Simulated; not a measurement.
# Rh: a changed input and its effect

System: Rh (slab, 3 atoms in the cell).
Method of run 1: DFT, LDA, plane waves, PAW, PAW set soft_1, no spin polarisation.

The structure derives from an entry of the Crystallography Open Database. The input holds or restrains some coordinates. Text and figures count atoms from 1; the logs count them from 0 in places.

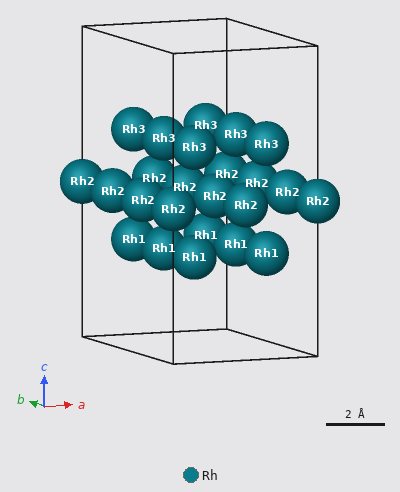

Fig. 1: The starting structure (spheres-only view of the 2 × 3 repeat of the cell, with the vacuum cut short, seen slightly off an axis; atoms are numbered from 1 in the order of the input). An atom can appear more than once, as a periodic image.

### The input, run 1
```yaml
crystal:
  lattice:
    - [2.7082931626, 0.0, 0.0]
    - [0.0, 2.7082931626, 0.0]
    - [0.0, 0.0, 17.8301049214]
  atoms:
    - { symbol: Rh, position: [0.5, 0.5, 0.3925944368] }
    - { symbol: Rh, position: [0.0, 0.0, 0.5] }
    - { symbol: Rh, position: [0.5, 0.5, 0.6074055632] }
basis:
  ecutwfc: 420
kpoints:
  mp_grid: { grid: [11, 11, 1] }
hamiltonian:
  xc: lda
  pseudopotentials: { kind: paw, paw: { folder: soft_1 } }
scf:
  occupations: { method: gaussian, width: 0.1 }
  mixing: { algorithm: msr1, beta: 0.2, ndim: 8 }
output:
  forces: true
  eigenvalues: true
relax:
  adjacent_minimum: "off"
  f_tol: 0.03
  max_steps: 50
  constraints: [{ sites: [0] }]
efield:
  axis: 3
  dipole_correction: true
  ramp_width: 0.04
```

Command:
```bash
dft run input.yaml --threads 4 --pin off --max-ram 12288MiB --backend cpu --events-out ev --progress --plain --runs-dir out
```

Hardware: 4 threads of Arm Neoverse N1, 98 GiB of memory available, shared host.

### Output, shortened to warnings, some set-up lines, iterations and results (run 1)
```
Warning: [file] the record states the generating functional pbe (its physics header spells it `PBE`), which answers neither for hamiltonian.xc's functional nor for the lda family's — results may be inconsistent (PPs are generated against a specific XC)
WARN: efield: at this solve's end the planar-averaged density reaches -7.08e-5 e/Å³ inside the ramp window [0.9239, 0.0761] (bound 1e-5 e/Å³); by the running means of the window's planes the mean density over a ramp is at most 1.58e-5 e/Å³, which is held to the bound (the quickstart, § The vacuum guard, A window that rings); the window's nearer edge stands 5.64 Å from this solve's nearest atom …
WARN: efield: at this solve's end the planar-averaged density reaches 8.18e-5 e/Å³ inside the ramp window [0.9239, 0.0761] (bound 1e-5 e/Å³), and -8.15e-5 e/Å³ on another of its planes; by the running means of the window's planes the mean density over a ramp is at most 1.80e-5 e/Å³, which is held to the bound (the quickstart, § The vacuum guard, A window that rings); the window's nearer edge …
Basis set: ecut = 420 eV, 2615 PW (Γ)
Symmetry: 8 space group operations
k-points: 21 of 121
Initial density: superposition of atomic densities (neutral atoms: chi_scale 0, normalization atom)
[...]
SCF iter   1: F=—  HF=-18834.740037 eV  |F-HF|=—  |Δ(HF+E_count)|=         —  Δρ=5.97e-2  dr2=5.47e0  ethr=3.10e-3  p=0.000 e·Å  D=4.87e-14 V/Å  ΔV_dip=-0.00 eV  …
SCF iter   2: F=—  HF=-18833.636556 eV  |F-HF|=—  |Δ(HF+E_count)|=    1.10e0  Δρ=3.63e-2  dr2=1.86e0  ethr=3.10e-3  p=-0.000 e·Å  D=-3.03e-7 V/Å  ΔV_dip=0.00 eV  …
SCF iter   3: F=—  HF=-18833.080967 eV  |F-HF|=—  |Δ(HF+E_count)|=   5.56e-1  Δρ=1.06e-2  dr2=7.69e-2  ethr=3.10e-3  p=-0.000 e·Å  D=-2.62e-6 V/Å  ΔV_dip=0.00 eV  …
SCF iter   4: F=—  HF=-18833.058744 eV  |F-HF|=—  |Δ(HF+E_count)|=   2.22e-2  Δρ=2.15e-3  dr2=6.53e-3  ethr=1.51e-4  p=-0.000 e·Å  D=-8.49e-6 V/Å  ΔV_dip=0.00 eV  …
SCF iter   5: F=—  HF=-18833.059444 eV  |F-HF|=—  |Δ(HF+E_count)|=   6.99e-4  Δρ=9.34e-4  dr2=1.49e-3  ethr=1.28e-5  p=-0.000 e·Å  D=-6.71e-6 V/Å  ΔV_dip=0.00 eV  …
[... 31 lines ...]
SCF iter   5: F=—  HF=-18833.305495 eV  |F-HF|=—  |Δ(HF+E_count)|=   5.95e-6  Δρ=5.31e-5  dr2=6.78e-6  ethr=7.27e-8  p=-0.000 e·Å  D=-6.77e-5 V/Å  ΔV_dip=0.00 eV  …
SCF iter   6: F=—  HF=-18833.305498 eV  |F-HF|=—  |Δ(HF+E_count)|=   3.30e-6  Δρ=1.47e-5  dr2=4.75e-7  ethr=1.33e-8  p=-0.000 e·Å  D=-2.68e-5 V/Å  ΔV_dip=0.00 eV  …
SCF iter   7: F=-18833.305499 eV  HF=-18833.305499 eV  |F-HF|=2.32e-8  |Δ(HF+E_count)|=   5.09e-7  Δρ=2.36e-6  dr2=1.52e-8  ethr=1.96e-10  p=-0.000 e·Å  D=-1.17e-5 V/Å  …
SCF 4 converged in 7 iterations: F = -18833.305499 eV  dr2 = 1.52e-8
relax step   4: F+E_penalty+E_count = -18833.30549865 eV  Δ(F+E_penalty+E_count) = -7.111e-4 eV  max|allowed force component| = 1.193e-2 eV/Å  Δτ_max = 0.0178 Å  (7 SCF …
SCF converged after 7 iterations
Free energy (F): -18833.305499 eV
Harris-Foulkes:  -18833.305499 eV  (|F-HF|=2.32e-8)
Internal energy: -18833.280140 eV  (E = F + TS)
E sigma→0 (E₀):  -18833.292819 eV
Entropy (-TS):   -0.025359 eV (-8.453 meV/atom)
Fermi energy:    3.373489 eV
Dipole field:    D = 0.000087 V/Å  (p = 0.000063 e·Å, saw-weighted, corrected)
Work function:   Φ+ = 5.3032 eV   Φ− = 5.3047 eV
Levels:          The Fermi level and band energies are counted from a zero that moves with the ramp; work functions are not
Vacuum region:   at the solve's end the planar-averaged density reaches 8.18e-5 e/Å³ inside the ramp window [0.9239, 0.0761] (bound 1e-5 e/Å³), and -8.15e-5 e/Å³ on another of its planes; by the running means of the window's planes the mean density over a ramp is at most 1.80e-5 e/Å³, which is held …
--- Per-component energies (eV) ---
  E_band       = -1208.912021
  E_kinetic    = 1610.507634
  E_local      = -52879.829004  (includes V_loc(G=0)·N_el)
  E_nonlocal   = 916.260964
  E_hartree    = 25388.278154
  E_xc         = -598.651551
  E_vxc        = -754.180656  (∫ρ·V_xc dr)
  E_paw        = -10442.014089  (= ΣΔE_a)
  E_vpaw       = -878.233899  (= ΣTr[D̂ρ^β])
  E_aug_tail   = 0.000065  (compensation charges beyond the density's cutoff)
  E_efield     = 0.000000  (sawtooth field / dipole correction)
  E_vefield    = 0.000713  (∫n·V_field dr)
  E_ewald      = 17170.300241
  E_core_change = 1.867446  (= ΣΔE_core)
  E_smearing   = -0.025359  (= −TS)
  E_closure    = 0.000000  (closes the sum)
  Σ components = -18833.305499   (vs F -18833.305499, Δ=0.00e0)
--- Forces (eV/Å), atoms counted from 1 ---
  atom   1  Rh    -0.00000000     0.00000000     0.01393707
  atom   2  Rh    -0.00000000     0.00000000    -0.00203363
  atom   3  Rh     0.00000000     0.00000000    -0.01192516
  max |Σ_I F_I| component: 2.17e-5 eV/Å
--- Relaxed structure (4 steps of the walk, 4 accepted, 0 SCFs on fresh bases) ---
  F+E_penalty+E_count = -18833.30549865 eV   max|allowed force component| = 1.193e-2 eV/Å
  atoms:
    - { symbol: Rh, position: [0.5, 0.5, 0.3925944368] }
    - { symbol: Rh, position: [1.077796012732844e-34, 0.0, 0.49103597870368787] }
    - { symbol: Rh, position: [0.5, 0.5, 0.5894643521133112] }
```

The input of run 2 differs as follows (lines with − go, lines with + come):
```diff
-  xc: lda
+  xc: pbe
-  mixing: { algorithm: msr1, beta: 0.2, ndim: 8 }
```

Predict how the results change.

The total energies belong to different methods, so their difference says nothing on which is more stable or more accurate. The functional changes from LDA to PBE. The SCF takes 26 iterations over all geometry steps against 33.

### Output, shortened to warnings, some set-up lines, iterations and results (run 2)
```
WARN: efield: at this solve's end the planar-averaged density reaches -5.40e-5 e/Å³ inside the ramp window [0.9239, 0.0761] (bound 1e-5 e/Å³); by the running means of the window's planes the mean density over a ramp is at most 1.26e-5 e/Å³, which is held to the bound (the quickstart, § The vacuum guard, A window that rings); the window's nearer edge stands 5.64 Å from this solve's nearest atom …
Basis set: ecut = 420 eV, 2615 PW (Γ), exchange–correlation on 40×40×240 points (8 copies of the dense FFT grid, shifted against one another)
Symmetry: 8 space group operations
k-points: 21 of 121
Initial density: superposition of atomic densities (neutral atoms: chi_scale 0, normalization atom)
[...]
SCF iter   1: F=—  HF=-19207.883736 eV  |F-HF|=—  |Δ(HF+E_count)|=         —  Δρ=5.23e-2  dr2=4.51e0  ethr=3.10e-3  p=0.000 e·Å  D=4.87e-14 V/Å  ΔV_dip=-0.00 eV  …
SCF iter   2: F=—  HF=-19208.542599 eV  |F-HF|=—  |Δ(HF+E_count)|=   6.59e-1  Δρ=6.46e-2  dr2=6.63e0  ethr=3.10e-3  p=-0.000 e·Å  D=-6.14e-5 V/Å  ΔV_dip=0.00 eV  …
SCF iter   3: F=—  HF=-19206.664040 eV  |F-HF|=—  |Δ(HF+E_count)|=    1.88e0  Δρ=1.16e-2  dr2=1.48e-1  ethr=3.10e-3  p=-0.000 e·Å  D=-4.59e-6 V/Å  ΔV_dip=0.00 eV  …
SCF iter   4: F=—  HF=-19206.621072 eV  |F-HF|=—  |Δ(HF+E_count)|=   4.30e-2  Δρ=2.43e-3  dr2=1.00e-2  ethr=2.89e-4  p=-0.000 e·Å  D=-5.30e-7 V/Å  ΔV_dip=0.00 eV  …
SCF iter   5: F=—  HF=-19206.620459 eV  |F-HF|=—  |Δ(HF+E_count)|=   6.13e-4  Δρ=8.22e-4  dr2=2.20e-3  ethr=1.97e-5  p=0.000 e·Å  D=3.89e-6 V/Å  ΔV_dip=-0.00 eV  …
[... 24 lines ...]
SCF iter   2: F=—  HF=-19206.671675 eV  |F-HF|=—  |Δ(HF+E_count)|=   3.54e-7  Δρ=9.32e-6  dr2=1.23e-7  ethr=1.18e-9  p=-0.000 e·Å  D=-1.21e-4 V/Å  ΔV_dip=0.00 eV  …
SCF iter   3: F=—  HF=-19206.671675 eV  |F-HF|=—  |Δ(HF+E_count)|=   6.27e-8  Δρ=6.07e-6  dr2=1.04e-7  ethr=1.96e-10  p=-0.000 e·Å  D=-1.21e-4 V/Å  ΔV_dip=0.00 eV  …
SCF iter   4: F=-19206.671675 eV  HF=-19206.671675 eV  |F-HF|=1.45e-8  |Δ(HF+E_count)|=   2.57e-8  Δρ=1.57e-6  dr2=5.76e-9  ethr=1.96e-10  p=-0.000 e·Å  D=-1.22e-4 V/Å  …
SCF 4 converged in 4 iterations: F = -19206.671675 eV  dr2 = 5.76e-9
relax step   4: F+E_penalty+E_count = -19206.67167500 eV  Δ(F+E_penalty+E_count) = -6.212e-7 eV  max|allowed force component| = 2.166e-2 eV/Å  Δτ_max = 0.0000 Å  (4 SCF …
SCF converged after 4 iterations
Free energy (F): -19206.671675 eV
Harris-Foulkes:  -19206.671675 eV  (|F-HF|=1.45e-8)
Internal energy: -19206.640850 eV  (E = F + TS)
E sigma→0 (E₀):  -19206.656263 eV
Entropy (-TS):   -0.030825 eV (-10.275 meV/atom)
Fermi energy:    3.710752 eV
Dipole field:    D = -0.000137 V/Å  (p = -0.000099 e·Å, saw-weighted, corrected)
Work function:   Φ+ = 4.9383 eV   Φ− = 4.9358 eV
Levels:          The Fermi level and band energies are counted from a zero that moves with the ramp; work functions are not
--- Per-component energies (eV) ---
  E_band       = -1186.922196
  E_kinetic    = 1607.734120
  E_local      = -51301.396163  (includes V_loc(G=0)·N_el)
  E_nonlocal   = 898.567722
  E_hartree    = 24615.356900
  E_xc         = -601.576594
  E_vxc        = -754.389715  (∫ρ·V_xc dr)
  E_paw        = -10811.055053  (= ΣΔE_a)
  E_vpaw       = -868.157916  (= ΣTr[D̂ρ^β])
  E_aug_tail   = 0.000152  (compensation charges beyond the density's cutoff)
  E_efield     = 0.000000  (sawtooth field / dipole correction)
  E_vefield    = -0.000541  (∫n·V_field dr)
  E_ewald      = 16385.728067
  E_smearing   = -0.030825  (= −TS)
  E_closure    = -0.000000  (closes the sum)
  Σ components = -19206.671675   (vs F -19206.671675, Δ=0.00e0)
--- Forces (eV/Å), atoms counted from 1 ---
  atom   1  Rh    -0.00000000     0.00000000     0.00709504
  atom   2  Rh     0.00000000     0.00000000    -0.02165592
  atom   3  Rh    -0.00000000     0.00000000     0.01456430
  max |Σ_I F_I| component: 3.42e-6 eV/Å
--- Relaxed structure (4 steps of the walk, 4 accepted, 0 SCFs on fresh bases) ---
  F+E_penalty+E_count = -19206.67167500 eV   max|allowed force component| = 2.166e-2 eV/Å
  atoms:
    - { symbol: Rh, position: [0.5, 0.5, 0.3925944368] }
    - { symbol: Rh, position: [-5.333423568162528e-35, 0.0, 0.4957007242948903] }
    - { symbol: Rh, position: [0.5, 0.5, 0.5986358193517712] }
```

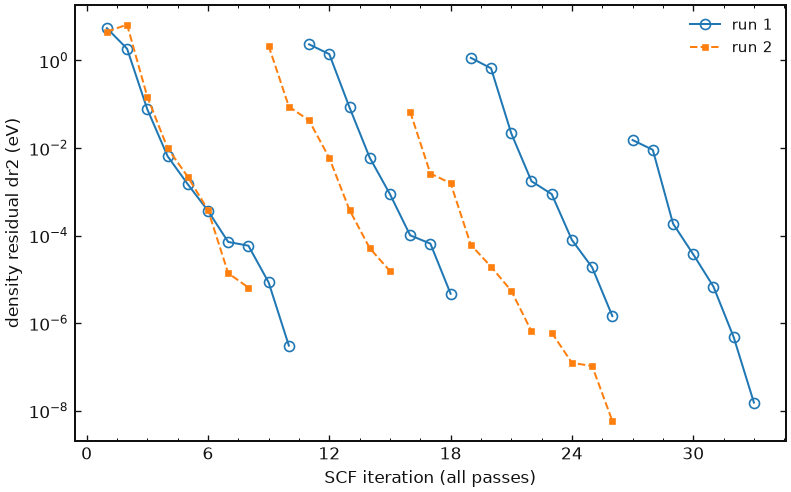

Fig. 2: Convergence of the two runs: density residual dr2 against the SCF iteration. A break in a curve parts two SCF passes. Run 1 takes 33 iterations in all, and run 2 takes 26.

### The two runs side by side

```csv
quantity,run 1,run 2
outcome,converged,converged
free energy per atom (eV),−6277.7685,−6402.2239
"energy per atom, smearing taken to zero (eV)",−6277.7643,−6402.2188
gap on the mesh (eV),0.00,0.00
largest force (eV/Å),0.014,0.022
SCF iterations,33,26
irreducible k-points,21,21
work function (eV),–,4.94
wall time (shared host),17 s,15 s
```

For run 1: Warnings: the PAW datasets were made with another functional; the density in the vacuum is higher than it should be, so vacuum levels may be off. For run 2: Warnings: the density in the vacuum is higher than it should be, so vacuum levels may be off.
